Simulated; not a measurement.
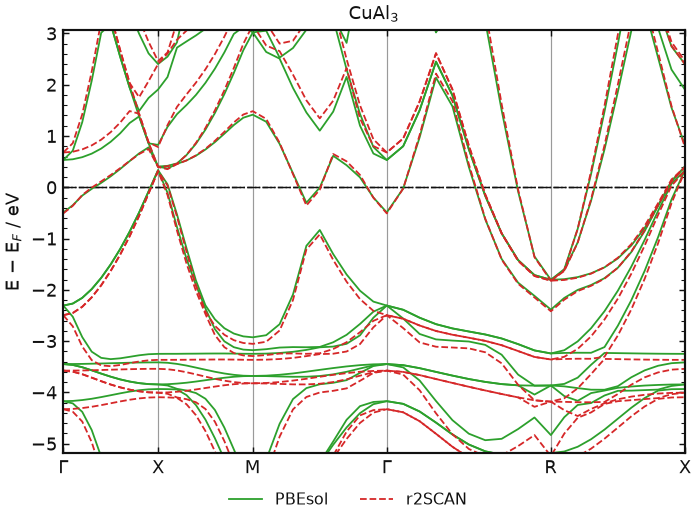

Band structures of CuAl3, space group Pm-3m, 4 atoms in the cell (cubic a = 3.924 Å), by two methods on the same cell. Each is counted from its own Fermi level.

Question: What changes from one method to the other?

Answer: Both give a metal. Levels within 1 eV of the Fermi level in either run differ by 0.05 eV on average and by 0.19 eV at most (between Γ and X). Filled levels 1 to 5 eV under it lie 0.15 eV higher on average in PBEsol than in r2SCAN.

Settings. PBEsol: all-electron LAPW, no spin polarisation, no spin-orbit coupling, 7×7×7 k mesh, Fermi-Dirac smearing of 0.05 eV. r2SCAN: all-electron LAPW, no spin polarisation, no spin-orbit coupling, 7×7×7 k mesh, Fermi-Dirac smearing of 0.05 eV.

The cell comes from a database of computed structures, and whether it is the stable form of this composition wasn't checked.

Timing: of two timed runs behind this (inputs of 4 atoms), the shorter needed 4.3 s of wall time and the longer 5.5 s, on 2 threads of Intel Xeon Platinum 8559C (Emerald Rapids). The hosts were shared with other jobs. The program was a development build.
